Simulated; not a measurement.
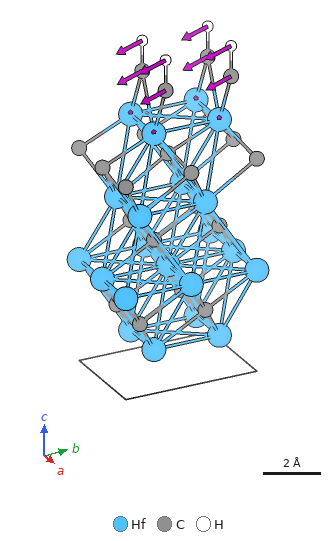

A constrained relaxation of a slab of composition Hf4HC4 (cut from the Fm-3m phase). The starting structure is drawn; purple arrows show the displacements, at their true length.

A ball-and-stick model of the 2 × 2 repeat of the cell, outlined in the plane, without the vacuum, seen slightly off an axis.

Case: CH put at a bridge Hf-Hf site. The slab is the (1 1 1) face of HfC with CH on it. 3 atoms are held fixed.

Computed with an electronic-structure code, DFT PBEsol, scalar-relativistic, plane waves, PAW. Set-up: plane-wave cutoff 420 eV; k-point mesh 9 × 9 × 1; occupations gaussian; smearing width 0.1 eV; no spin polarisation; dipole correction; atoms relaxed in a fixed cell; force threshold 0.03 eV/Å; at most 70 steps.

What happened in the run?

Answer. Over 8 geometry steps the energy falls by 1.038 eV per cell of the calculation. Largest force component left free by the constraints: 3.3 eV/Å at the start, 0.029 eV/Å at the end. The largest move is that of the H atom, 1.08 Å at 65° to the normal (−c side). By element the largest moves are H 1.08 Å, C 1.04 Å, Hf 0.17 Å. The lattice vectors keep their values. Some distances before and after: C–Hf 3.413 → 2.291 Å, C–Hf 2.518 → 2.277 Å, C–Hf 2.190 → 2.299 Å, Hf–Hf 3.195 → 3.294 Å. New near contacts form: C–Hf (3.41 → 2.29 Å). Among the angles between lasting bonds that change: Hf–C–H 139.7° → 125.6°, Hf–C–Hf 80.6° → 91.3°, Hf–C–Hf 96.1° → 90.2°.

Limits of the set-up: the periodic images lie only 3.3 Å apart, so the values are limited by the cell's size.

Timing: the PBEsol relaxation behind this (9 atoms in its input) took 8.8 min of wall time on one thread (processor not recorded). The program was a development build.
